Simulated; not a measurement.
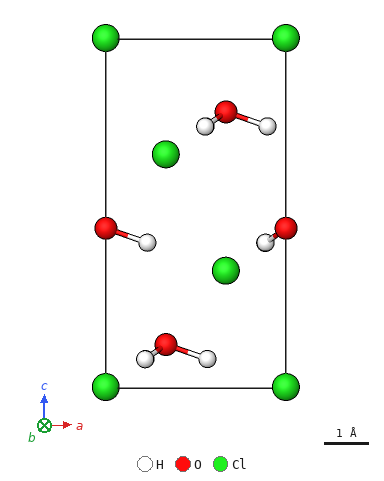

The image is a ball-and-stick drawing of a crystal, viewed along the b axis. The drawn cell (a repeat of the simulation cell) is drawn as a box.

The cell is given by a = 4.827 Å, b = 4.784 Å, c = 8.074 Å, α = 90.00°, β = 90.00°, γ = 120.30°.

The composition is H₃ClO.

### Describe the environment of the O atoms.

Each O has three H in a trigonal pyramidal arrangement at about 1.0 Å.

### What kind of network do the bonds form?

The bonds build separate H3O groups; Cl atoms get no bond from the drawing's distance rule.

The initial geometry was a structure listed in the Materials Project. The cell was then strained or its atoms displaced on purpose. It was run through an electronic-structure code as a DFT input.

Timing: the r2SCAN single point behind this (5 atoms in its input) took 16 s of wall time on 4 threads of Arm Neoverse N1, with a peak memory of 0.56 GiB. The host was shared, so the time is rough. The program was a development build.
